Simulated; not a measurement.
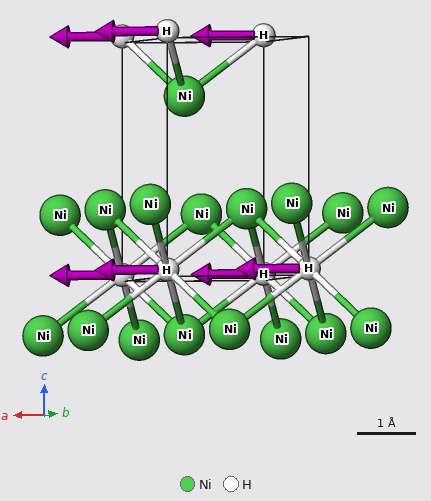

One vibrational mode of solid Ni2H at the zone centre. Displacements are drawn as purple arrows; their common scale and sign are arbitrary. A ball-and-stick model of the cell of the calculation, seen from a free direction.

Method: DFT LDA, scalar-relativistic, plane waves, PAW. Settings: plane-wave cutoff 420 eV; k-point mesh 18 × 18 × 10; occupations fermi dirac; smearing width 0.15 eV; no spin polarisation.

The frequencies depend somewhat on the k-mesh and the smearing.

**Give the symmetry, activity and frequency of this mode.**

This is the E_u mode (doubly degenerate; one member of the set is drawn) at 785 cm⁻¹, optical level 3 of 4, counted from below, infrared-active by symmetry. The Ni atoms hardly move; the H sublattice moves as a whole against them, along a; the kinetic energy is shared as H 99 %, Ni 1 %. In this calculation the crystal has no gap, so free carriers would screen its infrared response.

Limits of the set-up: an element that often carries a moment was run without spin polarisation.

A run of the LDA phonon calculation behind this took 3.2 min (wall time) on one thread of Intel Xeon 6975P-C (Granite Rapids), with a peak memory of 1.7 GiB. Command: `dft run input.yaml --threads 1 --pin off --max-ram 3072MiB --backend cpu --events-out ev --progress --plain --runs-dir out`. The host was shared with other jobs. The program was a development build.
